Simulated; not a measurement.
Input file:

```
crystal:
  lattice:
    - [5.187, 0.0, 0.0]
    - [0.0, 3.093, 0.0]
    - [0.0, 0.0, 5.793]
  atoms:
    - { symbol: Fe, position: [0.995, 0.75, 0.2], spin: 4.0 }
    - { symbol: Fe, position: [0.005, 0.25, 0.8], spin: 4.0 }
    - { symbol: Fe, position: [0.505, 0.25, 0.7], spin: 4.0 }
    - { symbol: Fe, position: [0.495, 0.75, 0.3], spin: 4.0 }
    - { symbol: P, position: [0.81, 0.75, 0.57] }
    - { symbol: P, position: [0.19, 0.25, 0.43] }
    - { symbol: P, position: [0.69, 0.25, 0.07] }
    - { symbol: P, position: [0.31, 0.75, 0.93] }
magnetization:
  spin_polarized: true
basis:
  ecutwfc: 420
  fft_grid_basis: typed
kpoints:
  mp_grid: { grid: [8, 12, 6] }
hamiltonian:
  xc: pbe
  pseudopotentials: { kind: paw }
scf:
  occupations: { method: gaussian, width: 0.05 }
output:
  forces: true
  stress: true
  eigenvalues: true
  bader: true
  write_density: true
  volumetric_format: npy
  populations: true
  elf: true
```

Command:

```sh
dft run input.yaml --threads 2 --pin off --max-ram 4096MiB --backend cpu --events-out ev --progress --plain --runs-dir out
```

The picture shows the conventional cell (a = 5.19 Å, b = 3.09 Å, c = 5.79 Å, α = 90.00°, β = 90.00°, γ = 90.00°).

Space group Pnma; the calculation finds a residual pressure of about −6 GPa at this fixed cell; spin-polarised. Net moment 1.7 μB in the 8-atom cell of the calculation; other magnetic orders weren't tried. Another magnetic order may lie lower.

The calculation used DFT PBE, scalar-relativistic, plane waves, PAW.

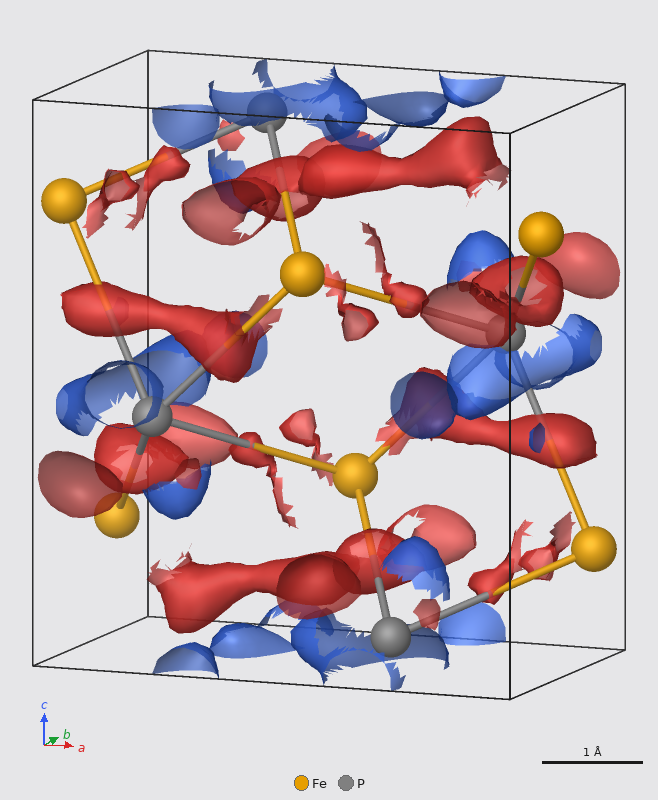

FeP. Bonding charge density, ρ(crystal) − Σ ρ(neutral atoms): red surfaces at +0.06 and blue ones at −0.06 e/Å³, in the conventional cell seen slightly off an axis (the regions close to the nuclei are left out). Cores are masked to 0.9 Å (Fe) and 0.8 Å (P).

In a PAW calculation such maps are meaningful between the atoms, not at the nuclei.

Q: Where does charge go when the atoms form this crystal?

A: Fe–P (2.26 Å): Δρ is +0.09 e/Å³ at the midpoint, where it peaks: a build-up of bond charge.
P–P (2.63 Å): Δρ is +0.010 e/Å³ at the midpoint.
Fe–Fe (2.66 Å): Δρ is +0.017 e/Å³ at the midpoint.
Over the whole cell, outside the masked cores, the largest gain, 0.09 e/Å³, lies 1.1 Å from a phosphorus nucleus and 1.2 Å from an iron one, and the largest loss lies at the edge of the masked core of P.
The rearranged charge, half the integral of |Δρ|, is about 0.21 e an atom.
Bader charges: Fe +0.36 and P −0.36 e.

Caution: this solution isn't shown to be the electronic ground state.

The run behind this (8 atoms in its input) took 3.7 min of wall time on 2 threads of Arm Neoverse N1, with a peak memory of 1.2 GiB. The host was shared, and the program was a development build.
